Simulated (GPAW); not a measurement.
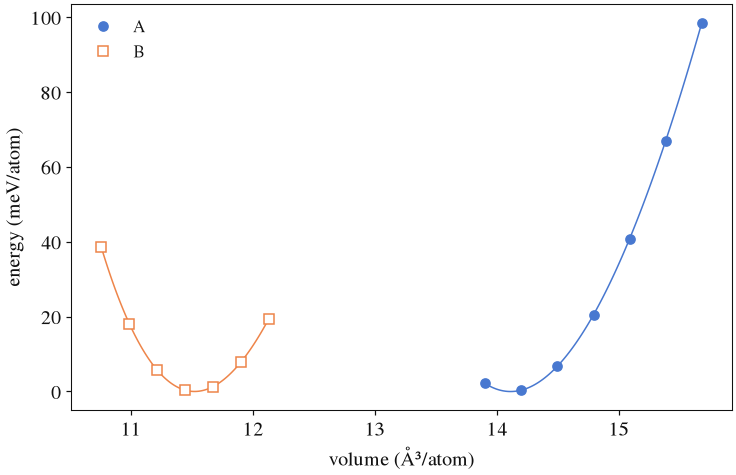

The figure compares two calculations of the energy against volume, each curve from its own zero. The first is for HfN, space group F-43m (No. 216).

The cell holds 2 atoms.

Computed with GPAW 26.7.0: PAW DFT in plane waves, on a grid or in atomic orbitals, no spin polarisation; energies at scaled volumes of the given cell, shape and fractions fixed, counted from the fit's minimum, third-order Birch-Murnaghan fit. Level: LDA.

k mesh 9×9×9; occupations Fermi–Dirac; smearing width 0.05 eV; potentials GPAW PAW data sets (gpaw data 1.2.1); wave cutoff 800 eV; program settings basis pw.

In the second, Hf is replaced by Ga on all its sites, which gives GaN in the same structure. The second calculation uses k mesh 10×10×10.

Q: Which of A and B is the second calculation, and what did the change do?

A: B. The equilibrium volume falls from 14.11 to 11.52 Å³/atom (−18 %) and the bulk modulus hardly changes (218 and 214 GPa).

V0 and the bulk modulus come from third-order Birch–Murnaghan fits.

Cost: of two timed runs behind this (LDA equation of state; inputs of 2 atoms), the shorter took 66 s of wall time and the longer 2.1 min, on one thread of Arm Neoverse V2 or Intel Xeon Platinum 8488C (Sapphire Rapids). The hosts were shared, so the times are rough.
